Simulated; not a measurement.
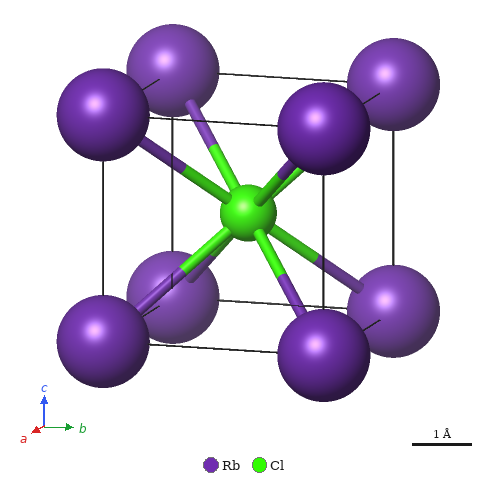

A ball-and-stick picture of a crystal structure, seen slightly off an axis. Thin lines show the conventional unit cell, with boundary atoms drawn in all their periodic places.

The box has a = 3.94 Å, b = 3.94 Å, c = 3.94 Å, α = 90.00°, β = 90.00°, γ = 90.00°.

Q: Which compound is drawn?

A: RbCl. The cell holds 1 Rb, 1 Cl, counting shared atoms by their share.

Q: State the space group and its number.

A: Pm-3m (No. 221), with Rb on 1a and Cl on 1b.

Q: Which textbook structure type do you recognise?

A: Caesium chloride (CsCl, B2) type.

The model was built from a structure listed in the Materials Project. Earlier steps of the study may have refined or changed the cell and positions. A calculation with the program used it as input.

The PBE single point behind this (2 atoms in its input) took 2.3 s of wall time on one thread (processor not recorded). The program was a development build.
